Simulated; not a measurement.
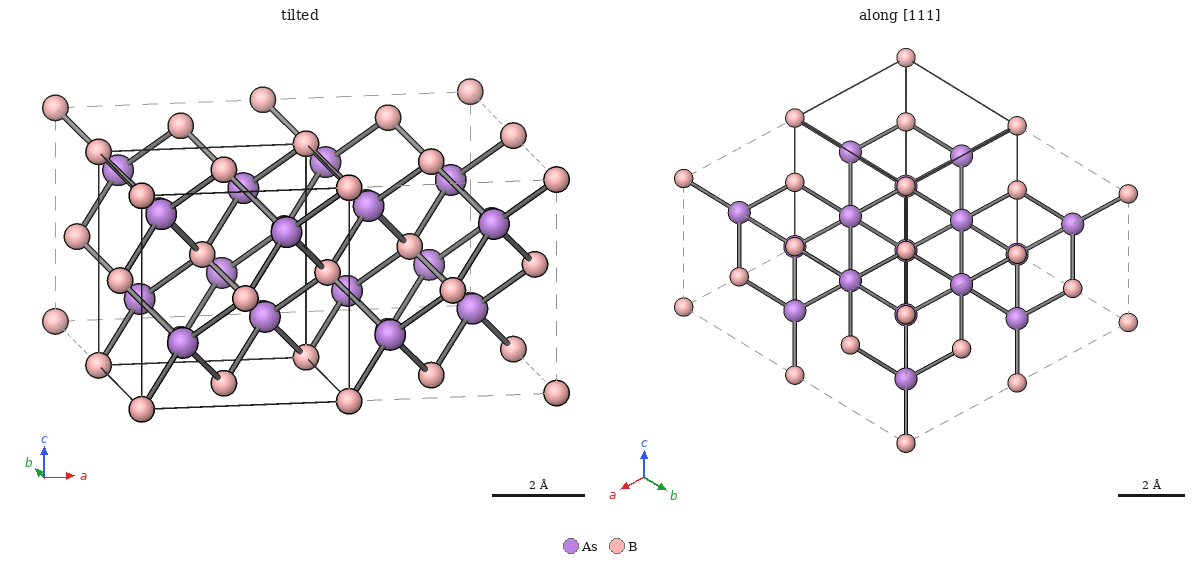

Ball-and-stick representation of a periodic structure, projected slightly off an axis and along [111]. The drawing covers 2×2×1 cells, and the solid lines enclose one drawn cell (a repeat of the simulation cell). Cell: a = 4.634 Å, b = 4.920 Å, c = 4.777 Å, α = 90.00°, β = 90.00°, γ = 90.00°.

Explain the picture.

- This is BAs.
- Strictly the space group is F222 (No. 22, within 0.01 Å). It is a distorted form of a face-centred cubic structure, space group F-43m (No. 216) within 0.45 Å: zinc blende (sphalerite type).
- Counting shared atoms by their share gives 4 B, 4 As, or 8 atoms.
- Each As atom has four B in a tetrahedral arrangement at about 2.1 Å around it. The B atoms are each bonded to four As in a tetrahedral arrangement at about 2.1 Å.
- The bonds build a three-dimensional framework.

The initial geometry was a structure as deposited in the Crystallography Open Database. The cell was then strained or its atoms displaced on purpose. The program was used for an electronic-structure calculation on it.

Time and hardware: the PBEsol single point behind this (2 atoms in its input) took 5 s on one thread (processor not recorded). The program was a development build.
